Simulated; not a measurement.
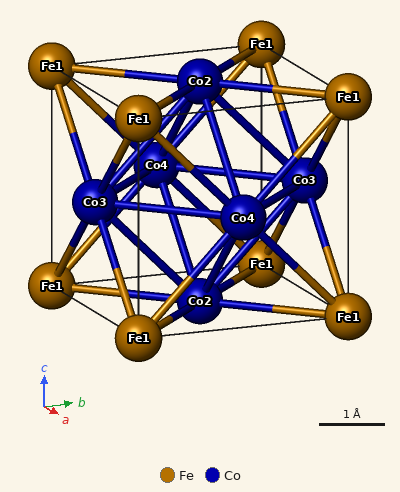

**Figure 1.** The input geometry (ball-and-stick view of the cell of the calculation, seen slightly off an axis; atoms are numbered from 1 in the order of the input). An atom can appear more than once, as a periodic image. Near neighbours in the periodic cell (some may lie outside the picture): Fe has 12 Co at 2.50 Å; Co has 8 Co at 2.50 Å and 4 Fe at 2.50 Å.

## Band-structure calculation, with input and output: FeCo3

- system: FeCo3 (Pm-3m, 4 atoms in the cell)
- method: DFT r2SCAN, scalar-relativistic, plane waves, PAW, spin-polarised

The structure derives from a Materials Project entry. Figures and captions count atoms from 1; the log counts them from 0 in places.

## Input file
```yaml
crystal:
  lattice:
    - [3.5370927911, 0.0, 0.0]
    - [0.0, 3.5370927911, 0.0]
    - [0.0, 0.0, 3.5370927911]
  atoms:
    - { symbol: Fe, position: [0.0, 0.0, 0.0], spin: 3.21 }
    - { symbol: Co, position: [0.5, 0.5, 0.0], spin: 2.09 }
    - { symbol: Co, position: [0.5, 0.0, 0.5], spin: 2.09 }
    - { symbol: Co, position: [0.0, 0.5, 0.5], spin: 2.09 }
basis:
  ecutwfc: 500
kpoints:
  mp_grid: { grid: [12, 12, 12] }
  band_path:
    path:
      - [[0.0, 0.0, 0.0], [0.0, 0.5, 0.0], [0.5, 0.5, 0.0], [0.0, 0.0, 0.0], [0.5, 0.5, 0.5], [0.0, 0.5, 0.0]]
      - [[0.5, 0.5, 0.5], [0.5, 0.5, 0.0]]
    npoints: 14
hamiltonian:
  xc: r2scan
scf:
  occupations: { method: gaussian, width: 0.1 }
  n_extra_bands: 10
output:
  forces: true
  stress: true
  eigenvalues: true
  populations: true
  dos: { projected: true, de: 0.02, nscf_kmesh: { grid: [18, 18, 18] } }
  bader: true
  write_density: true
  write_potential: true
  elf: true
  volumetric_format: npy
magnetization:
  spin_polarized: true
checkpoint:
  read: start.run
  write: ck
  compress: false
  write_wavefunctions: false
  write_every: 100000
```

Launch command:
```bash
dft run input.yaml --threads 1 --pin off --max-ram 2560MiB --backend cpu --events-out ev --progress --plain --runs-dir out
```

## Log
```
Warning: the band count 44 (scf.n_extra_bands) hosts the net moment |M| = 9.4800 μB (N_el = 67) but caps the reachable moment at 2·n_bands − N_el = 21.0000 μB, below the 46 bands that the automatic rule leaves for it — a moment growing past the seed, or the majority channel's smearing tail, pins there with fewer empty majority states than that count leaves; raise or omit scf.n_extra_bands unless the cap is intended
Warning: checkpoint.read: spin seed differs: saved cd8f36321304…, current 452381b5bf92…; the loaded state replaces the seed-built initial guess (but the starting_ns of a DFT+U solve that opens without the state's occupation matrices), so the run may converge into the producing seed's basin, or, where the symmetry group that follows from this deck's starting moments and starting_ns does not hold the saved magnetisation, lose that magnetisation at its first build. Where atoms have moved since the state was saved, this difference can also decide whether moments are moved with them. A self-consistent run of this deck without the state starts from its starting moments and, under a DFT+U term, its starting_ns
scf.n_extra_bands = 10 over 34 filled bands (N_el = 67.0): the run solves 44 bands
Engine: dft, x86_64-unknown-linux-gnu
Pseudopotentials: kind: paw
Pseudopotential: Fe, paw, valence charge 16, recommended cutoff 500 eV (meta_gga), Fe.paw
Pseudopotential: Co, paw, valence charge 17, recommended cutoff 500 eV (meta_gga), Co.paw
Functional definition: r2SCAN
  parameter k0 = 0.174
  parameter k1 = 0.065
  parameter a1 = 4.9479
  exchange = r2scan_x(k0 = k0, k1 = k1, a1 = a1)
  correlation = r2scan_c
Crystal: 4 atoms, lattice volume = 44.253 Å³
Basis set: ecut = 500 eV, 1141 PW (Γ), exchange–correlation on 108×108×108 points (64 copies of the dense FFT grid, shifted against one another)
Bands: 44, of which v1, the nominal top of the filled ones, is band 34 counted from 1 (33 counted from 0)
Symmetry: 48 space group operations
Space group: Pm-3m (ITA 221), of the structure as read, at distance tolerance 3.5e-5 Å
Magnetic group: BNS 221.92 (UNI 1594), of the structure as read, at distance tolerance 3.5e-5 Å
k-points: 84 of 1728
Non-local potential: Fe, projectors of the file, l = 0: 3, l = 1: 2, l = 2: 3, l = 3: 1
Non-local potential: Co, projectors of the file, l = 0: 3, l = 1: 2, l = 2: 3, l = 3: 1
PAW form: soft (Blöchl's): semilocal exchange-correlation on the pseudo side does not see the compensation charge
PAW frozen core: Fe, regenerated for the run's functional (the file was generated under x = pbe(κ = 0.804, μ = 0.2195149727645171), c = pbe(β = 0.06672455060314922))
PAW frozen core: Co, regenerated for the run's functional (the file was generated under x = pbe(κ = 0.804, μ = 0.2195149727645171), c = pbe(β = 0.06672455060314922))
PAW one-centre angular grid: Fe, 590 points (default); XC on 160 Gauss nodes
PAW one-centre angular grid: Co, 590 points (default); XC on 160 Gauss nodes
Initial density: read from a saved state, or passed on in memory by an earlier SCF of this step, an earlier step, the calling program or the single point that the run made first
Stability of the state it starts from, as read at its close in the collinear treatment: not read, because the mixer in use, unlike msr1, does not test its closes by its own steps (another_mixer); its run was given moments
Starting moments: Σ|m| = 9.48 μB on 4 of 4 sites; this step starts from the density that it was given
Initial wavefunctions: pseudopotential atomic-orbital guess
Functional: x = r2scan, c = r2scan; τ floored in thin density (d = 2e-4 eV/Å³)
iter 1 solved again at ethr=7.63e-9 eV; its pass at ethr=3.10e-3 eV (dr2=5.11e-6 eV) is discarded
SCF iter   1: F=—  HF=-19880.619264 eV  |F-HF|=—  |Δ(HF+E_count)|=         —  Δρ=5.30e-7 (↑3.22e-7 ↓5.30e-7)  dr2=9.99e-11  dr2_τ=3.64e-12  dr2_m=3.70e-11  M=8.170 μB ∫|m|=9.211 μB  β_m=1.20  ethr=7.63e-9  ⟨swp⟩=4.1  Hψ=52132  notcnv=0
eigensolver tolerance schedule: the retry pair's looser diagonalisation over-reported the residual by 51189.23 of it (diagonalisation noise at 0.14 of the residual, at the tolerance the schedule requests for it); recorded, not acted on — ethr = c·dr2/N_el stays at c = 1.0e-1
preconditioner: auto → Kerker (q_TF=auto, 2.924 Å⁻¹)  [metal: Δε(μ)=0.009 eV  Ē_g=8.302 eV  σ=0.100 eV  W_gap=0.05  n_scr=18 (ndim 8)  ℏωp=33.0 eV  f_vac=0.000  D(μ)=2.27/eV (n_scr^D=18)]
spin=Collinear: Kerker preconditioning applied to the charge; magnetization (m = ρ↑ − ρ↓) channel mixes plain (no charge-response kernel on spin).
SCF iter   2: F=-19880.619263 eV  HF=-19880.619263 eV  |F-HF|=4.73e-11  |Δ(HF+E_count)|=   5.68e-7  Δρ=5.44e-7 (↑3.00e-7 ↓5.44e-7)  dr2=9.13e-11  dr2_τ=4.40e-12  dr2_m=4.99e-11  M=8.170 μB ∫|m|=9.211 μB  ethr=1.00e-12  ⟨swp⟩=9.6  Hψ=45861  notcnv=0
SCF 1 converged in 2 iterations: F = -19880.619263 eV  dr2 = 9.13e-11
  greatest PAW one-centre occupation: 1.005 electrons in one spin orbital (limit 2), on the Fe atom at site 0 (counted from 0), in its partial waves of l = 1
this state was not tested for a lower state beside it, because the mixer in use, unlike msr1, does not test its closes by its own steps (another_mixer; see scf.mixing.algorithm and scf.lower_state_search)
NSCF: frozen V_eff on 86 k-points
NSCF: frozen V_eff on 220 k-points
SCF converged after 2 iterations
Magnetization: 8.1698 μB (37.5849 up, 29.4151 down)
Absolute magnetization: 9.2155 μB (∫|ρ↑−ρ↓|, with the PAW one-centre terms)
Spin contamination: 0.2785 ħ² per cell (⟨S²⟩ above its minimum at these occupations)
Per-site moments (μB) at R_I (Å): [(2.9205829473908467, 1.0317046980375557), (1.9009035669382008, 1.0317046980375557), (1.9009035669382022, 1.0317046980375557), (1.900903566938201, 1.0317046980375557)]
Free energy (F): -19880.619263 eV
Harris-Foulkes:  -19880.619263 eV  (|F-HF|=4.73e-11)
Internal energy: -19880.607895 eV  (E = F + TS)
E sigma→0 (E₀):  -19880.613579 eV
Entropy (-TS):   -0.011368 eV (-2.842 meV/atom)
Fermi energy:    18.711461 eV
--- Per-component energies (eV) ---
  E_band       = -1049.853843
  E_kinetic    = 1710.245124
  E_local      = -10630.178734  (includes V_loc(G=0)·N_el)
  E_nonlocal   = 1593.391800
  E_hartree    = 4461.614009
  E_xc         = -585.778655
  E_vxc        = -857.402088  (∫ρ·V_xc dr)
  E_paw        = -5951.798877  (= ΣΔE_a)
  E_vpaw       = -1845.389331  (= ΣTr[D̂ρ^β])
  E_aug_tail   = 0.000377  (compensation charges beyond the density's cutoff)
  E_vtau       = 56.250356  (kinetic-family band-sum trace: ∫τ·v_τ [+ j·A + Jᵃ·Aᵃ] dr)
  E_ewald      = -10476.927844
  E_core_change = -1.175094  (= ΣΔE_core)
  E_smearing   = -0.011368  (= −TS)
  E_closure    = -0.000000  (closes the sum)
  Σ components = -19880.619263   (vs F -19880.619263, Δ=0.00e0)
--- Forces (eV/Å), atoms counted from 1 ---
  atom   1  Fe     0.00000000    -0.00000000    -0.00000000
  atom   2  Co     0.00000000     0.00000000     0.00000000
  atom   3  Co     0.00000000     0.00000000     0.00000000
  atom   4  Co     0.00000000    -0.00000000    -0.00000000
  max |Σ_I F_I| component: 4.17e-28 eV/Å
--- Stress (GPa, compression-positive) ---
        0.003224       0.000000       0.000000
        0.000000       0.003224       0.000000
        0.000000       0.000000       0.003224
  P = ⅓ Tr σ = 0.0032 GPa (0.032 kbar)
--- Band table (eV; the first three rows and the last of 168) ---
  k-point 0 ↑: bands = ["-81.6642", "-81.6163", "-81.6163", "-73.9929", "-43.6163", "-43.6163", "-43.6163", "-43.3535", "-43.3535", "-43.3535", "-43.3434", "-43.3434", "-43.3434", "-38.6751", "-38.6751", "-38.6751", "9.2112", "12.5531", "12.5531", "12.6350", "13.3694", "13.3694", "13.3694", "15.3272", "15.3272", "15.3272", "16.0950", "16.0950", "16.8654", "16.9041", "16.9041", "17.4928", "17.4928", "17.4928", "17.6667", "17.6667", "17.6667", "21.0207", "21.0207", "21.0207", "28.0202", "28.0202", "28.0719", "33.4574"]
  k-point 1 ↑: bands = ["-81.6635", "-81.6170", "-81.6163", "-73.9929", "-43.6150", "-43.6150", "-43.6140", "-43.3541", "-43.3541", "-43.3537", "-43.3458", "-43.3440", "-43.3440", "-38.6756", "-38.6752", "-38.6752", "9.3060", "12.5857", "12.6017", "12.6764", "13.3998", "13.4057", "13.4057", "15.2905", "15.3557", "15.3557", "16.0622", "16.1078", "16.8296", "16.8618", "16.8834", "17.3333", "17.3333", "17.4929", "17.5618", "17.5618", "17.6667", "20.5091", "21.3089", "21.3089", "28.0402", "28.0696", "28.6823", "33.0610"]
  k-point 2 ↑: bands = ["-81.6614", "-81.6191", "-81.6163", "-73.9929", "-43.6113", "-43.6113", "-43.6075", "-43.3561", "-43.3561", "-43.3541", "-43.3529", "-43.3454", "-43.3454", "-38.6770", "-38.6755", "-38.6755", "9.5867", "12.6600", "12.7409", "12.8070", "13.4893", "13.5147", "13.5147", "15.1837", "15.4401", "15.4401", "15.9685", "16.1451", "16.7109", "16.7392", "16.8385", "16.8648", "16.8648", "17.3898", "17.3898", "17.4931", "17.6669", "19.3538", "22.0284", "22.0284", "28.1021", "28.1196", "30.2359", "31.9327"]
  k-point 83 ↓: bands = ["-78.5376", "-78.5376", "-78.5376", "-69.5464", "-40.6331", "-40.4814", "-40.4814", "-40.4814", "-40.3324", "-40.3324", "-40.2740", "-40.2740", "-40.2740", "-34.2744", "-34.2744", "-34.2744", "14.0501", "14.0548", "14.0548", "14.0548", "17.5481", "17.6850", "17.6850", "17.6850", "17.8584", "17.8584", "17.8584", "17.8975", "17.8975", "18.1303", "18.1303", "18.1303", "20.3181", "20.3181", "20.3181", "20.7298", "20.7298", "20.7298", "20.8619", "20.8619", "26.2343", "26.2343", "26.2343", "26.4400"]
--- Löwdin populations: 4 sites ---
  site symbol       q [e]    m [muB]
     0     Fe     15.7332     2.9380
     1     Co     16.7580     1.8850
     2     Co     16.7580     1.8850
     3     Co     16.7580     1.8850
  spilling = 0.014819 (of n_electrons = 67.000000)
--- Bader charges: 4 sites ---
  site symbol  charge [e]  shift [e]    m [muB]
     0     Fe      0.2844     0.0012     2.8609
     1     Co     -0.0948     0.0004     1.7696
     2     Co     -0.0948     0.0004     1.7696
     3     Co     -0.0948     0.0004     1.7696
  estimated error of the sums over rays = 3.3e-4 e
```

## File bader_charges.tsv
```
# site	symbol	x_ang	y_ang	z_ang	partial_charge_e	electrons	volume_ang3	relative_density_drop	shared_charge_e	partial_wave_shift_e	spin_moment_mub
# quadrature_error_electrons = 3.3e-4
0	Fe	0.0000	0.0000	0.0000	0.28440	25.71560	10.57	-	0.28440	0.00120	2.86089
1	Co	1.7685	1.7685	0.0000	-0.09481	27.09481	11.23	-	-0.09481	0.00040	1.76965
2	Co	1.7685	0.0000	1.7685	-0.09479	27.09479	11.23	-	-0.09479	0.00040	1.76965
3	Co	0.0000	1.7685	1.7685	-0.09479	27.09479	11.23	-	-0.09479	0.00040	1.76965
```

## File populations.tsv
```
# site	symbol	l	j	q_up	q_dn
# orbitals = lowdin
# n_electrons = 67.000000
# spilling = 0.014819
0	Fe	0_3S	-	0.993130	0.993737
0	Fe	0_4S	-	0.475961	0.503139
0	Fe	1_3P	-	2.998699	2.998461
0	Fe	2_3D	-	4.867790	1.902267
1	Co	0_3S	-	0.993559	0.993766
1	Co	0_4S	-	0.471837	0.513612
1	Co	1_3P	-	2.998917	2.998535
1	Co	2_3D	-	4.857174	2.930573
2	Co	0_3S	-	0.993559	0.993766
2	Co	0_4S	-	0.471837	0.513612
2	Co	1_3P	-	2.998917	2.998535
2	Co	2_3D	-	4.857174	2.930573
3	Co	0_3S	-	0.993559	0.993766
3	Co	0_4S	-	0.471837	0.513612
3	Co	1_3P	-	2.998917	2.998535
3	Co	2_3D	-	4.857174	2.930573
```

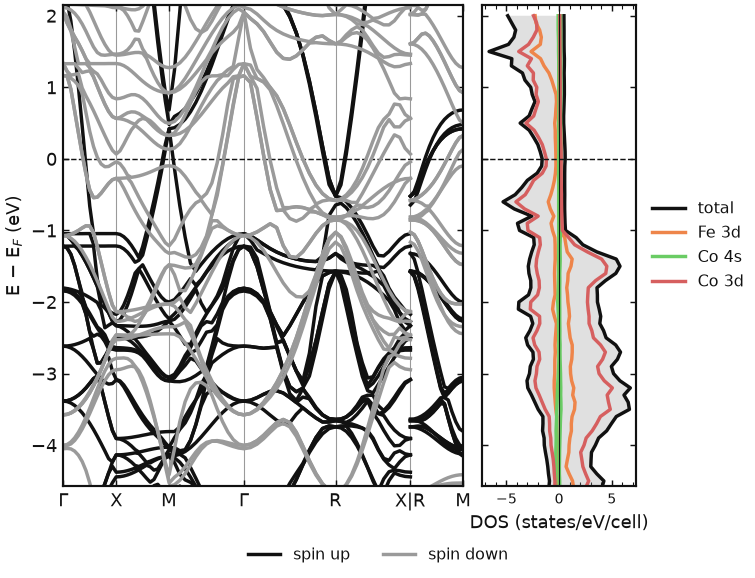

**Figure 2.** Band structure along Γ–X–M–Γ–R–X|R–M and density of states (projected on Löwdin-orthogonalised atomic shells), with energies from the Fermi level. Bands cross the Fermi level: a metal at this level of theory.

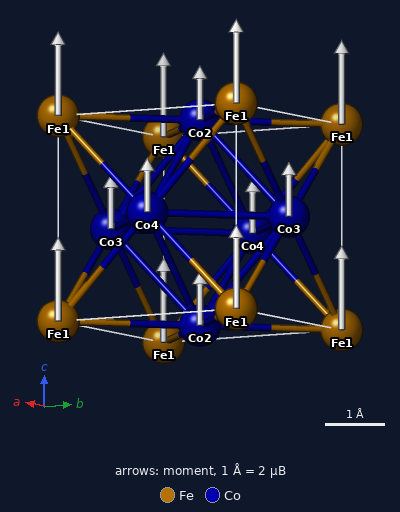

**Figure 3.** Magnetic moments of the sites as white arrows (ball-and-stick view of the cell of the calculation, seen at an oblique angle; atoms are numbered from 1 in the order of the input); small moments hardly show. The run is collinear, so the axis drawn is arbitrary. Site moments: Fe1 (2.92 μB); all 3 Co atoms (1.90 μB). They are counted near the atoms and needn't add up to the moment of the cell.

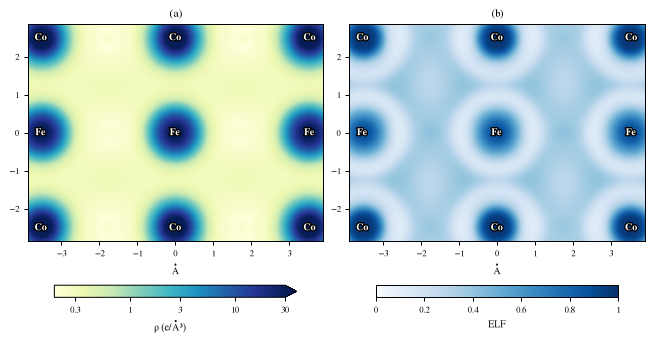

**Figure 4.** (a) valence charge density (pseudo); (b) ELF on the (110) plane of the conventional cell. The section cuts through Fe and Co sites. Fe–Co (2.50 Å): the density is about 0.33 e/Å³ at the midpoint; the ELF is about 0.25 at the midpoint; no shared electron pair. Away from the nuclei the density in this plane falls to 0.19 e/Å³ at its lowest. The strong features right at Fe and Co lie inside the PAW spheres (semicore, d or f shells) and say nothing about bonding. In a PAW calculation such maps are meaningful between the atoms, not at the nuclei.

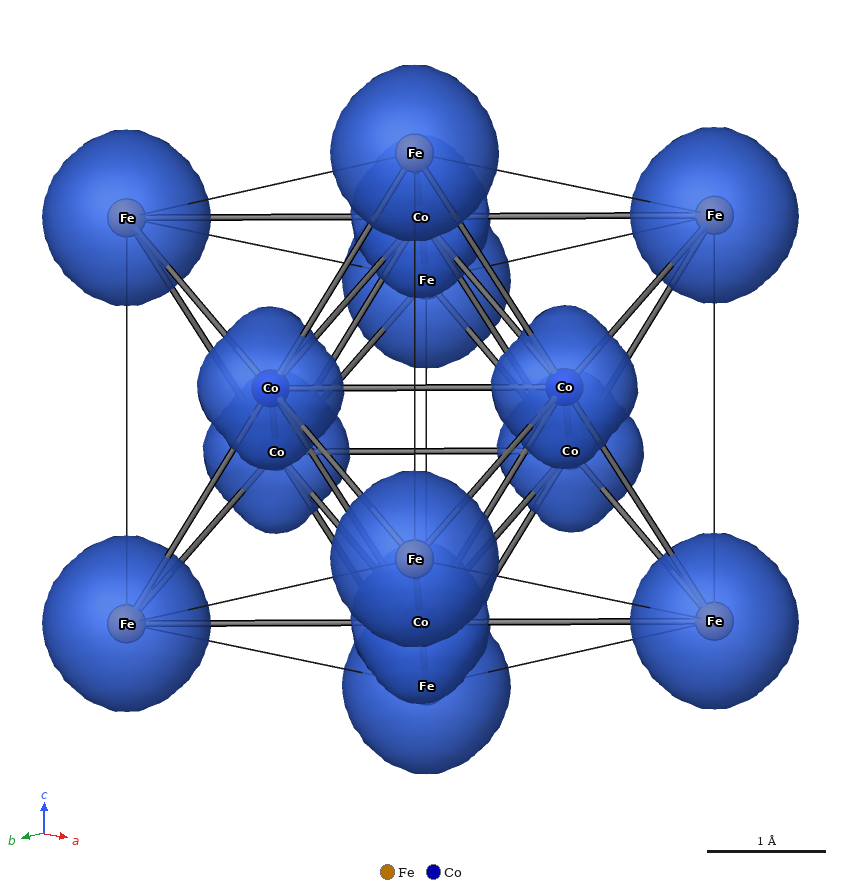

**Figure 5.** Isosurfaces of the magnetisation density (up minus down) at +0.4 (blue) and −0.4 e/Å³ (red), seen at an oblique angle. Sticks mark near contacts. The outline is the cell set on symmetry axes. The cell of the calculation (4 atoms) carries 8.2 μB net. Only one sign reaches the isovalue.

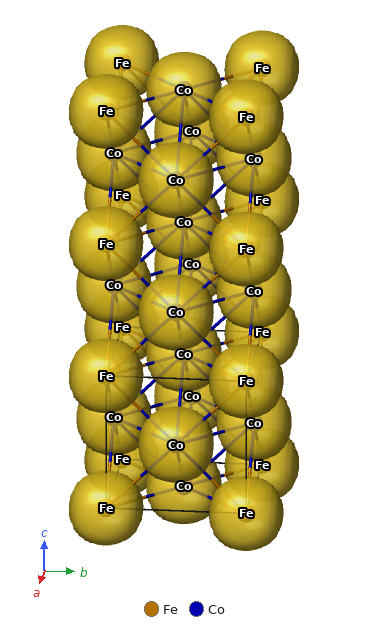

**Figure 6.** Isosurface of the valence pseudo-density at 0.5 e/Å³ (yellow), seen at an oblique angle. Sticks mark near contacts. The outline is the cell set on symmetry axes. At this value the density breaks into separate islands; it holds about 85 % of the electrons treated as valence (semicore included). It is pinched off along the Fe–Co (2.50 Å) and Co–Co (2.50 Å) contacts. On the grid the lowest density along these lines, outside the cores, is 0.33 e/Å³ (Fe–Co, 2.50 Å) and 0.33 e/Å³ (Co–Co, 2.50 Å).

## Key numbers

- outcome: converged
- space group (tolerance 0.01 Å): Pm-3m (221)
- electrons treated: 67
- free energy: −19880.6193 eV
- Fermi energy: 18.711 eV
- gap on the k-point mesh: none (metallic)
- net moment of the cell: 8.17 μB
- integrated absolute moment: 9.22 μB
- pressure: 0.00 GPa
- largest force (length of the vector): under 0.001 eV/Å
- hardware: 1 thread of Intel Xeon @ 2.50GHz (Skylake/Cascade Lake), 189 GiB of memory available, shared host
- wall time: 4.1 min
- peak memory: 0.77 GiB

## Notes

The electronic state found may not be the lowest one. Notes on the run: no lower state was ruled out.
